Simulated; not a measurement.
Cell and atoms:

```yaml
crystal:
  lattice:
    - [6.41064, 0.00000, 0.00000]
    - [0.00000, 6.41064, 0.00000]
    - [0.00000, 0.00000, 6.41064]
  atoms:
    - { symbol: Cd, position: [0.00000, 0.00000, 0.00000] }
    - { symbol: Te, position: [0.25000, 0.25000, 0.75000] }
    - { symbol: Cd, position: [0.00000, 0.50000, 0.50000] }
    - { symbol: Te, position: [0.25000, 0.75000, 0.25000] }
    - { symbol: Cd, position: [0.50000, 0.00000, 0.50000] }
    - { symbol: Te, position: [0.75000, 0.25000, 0.25000] }
    - { symbol: Cd, position: [0.50000, 0.50000, 0.00000] }
    - { symbol: Te, position: [0.75000, 0.75000, 0.75000] }
```

Summarise the structure in words.

The structure is one of CdTe. It is face-centred cubic, space group F-43m (No. 216). Among the common structure types it is zinc blende (sphalerite type). The cell has 8 atoms, namely 4 Cd, 4 Te. Each Cd has four Te in a tetrahedral arrangement at 2.78 Å. Each Te atom is coordinated by four Cd in a tetrahedral arrangement at 2.78 Å. The bonds build a three-dimensional framework.

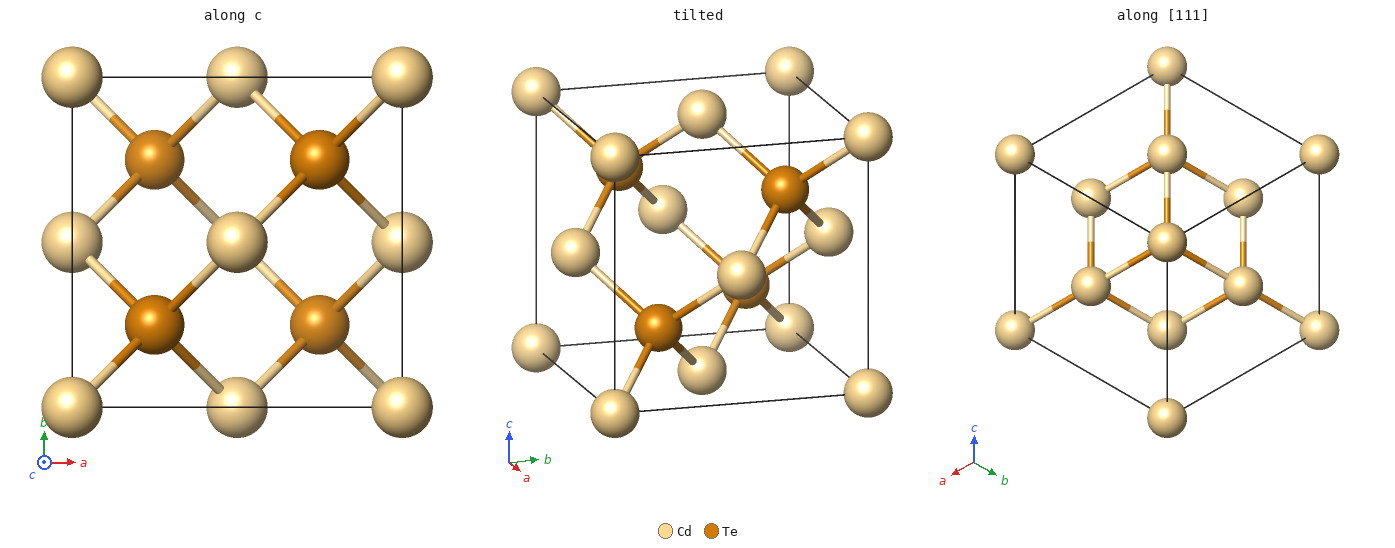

An orthographic ball-and-stick view of the structure, along the c axis, slightly off an axis and along [111]. The parallelepiped is the conventional unit cell.

It derives from a structure as deposited in the Crystallography Open Database. The geometry was optimised with the program, DFT, LDA, plane waves, PAW.

Timing: the LDA relaxation behind this (2 atoms in its input) took 5 s (wall time) on 2 threads of Arm Neoverse V2. Launch command: `dft run input.yaml --threads 2 --pin off --max-ram 2211MiB --backend cpu --events-out ev --progress --plain --runs-dir out`. The host was shared, so the time is rough. The program was a development build.
